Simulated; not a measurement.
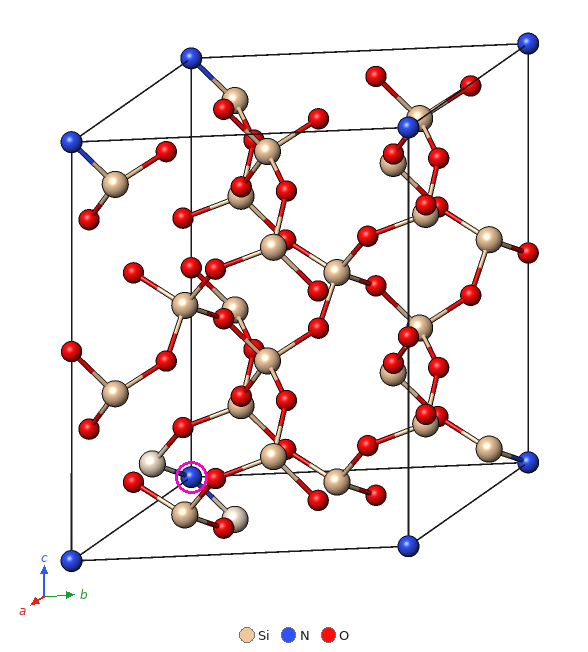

The image is a ball-and-stick drawing of a crystal, viewed slightly off an axis. Lines trace the edges of the simulation cell. The neighbours of the ringed atom that lie outside the box are added in fainter colours.

Unit-cell dimensions: a = 8.51 Å, b = 8.51 Å, c = 10.82 Å, α = 90.00°, β = 90.00°, γ = 120.00°.

A stick is drawn for N–Si up to 2.11 Å, O–Si up to 2.05 Å (cut-off distances).

The composition is Si$_{18}$NO$_{35}$.

Q: Describe the coordination of O.

A: Two Si in a bent arrangement at about 1.6 Å.

Q: Describe the circled atom and its bonds.

A: It is the only nitrogen atom in the cell, bonded to two Si in a bent arrangement at about 1.6 Å.

Q: What extended units do the bonds make?

A: The bonds build a three-dimensional framework.

Its origin is a structure as deposited in the Crystallography Open Database, repeated into a supercell with a point defect put in. Earlier steps of the study may have refined or changed the cell and positions. The program was used for an electronic-structure calculation on it.

At this level of theory the cell isn't at rest (compressed, at 8 GPa and force components up to 2.8 eV/Å), so its distances can differ from those at equilibrium, the more so the softer the solid.

Cost: the run behind this (54 atoms in its input) needed 5.1 min (wall time) on one thread of Arm Neoverse V2, with a peak memory of 1.6 GiB. Command: `dft run input.yaml --threads 1 --pin off --max-ram 3072MiB --backend cpu --events-out ev --progress --plain --runs-dir out`. The host was shared with other jobs. The program was a development build.
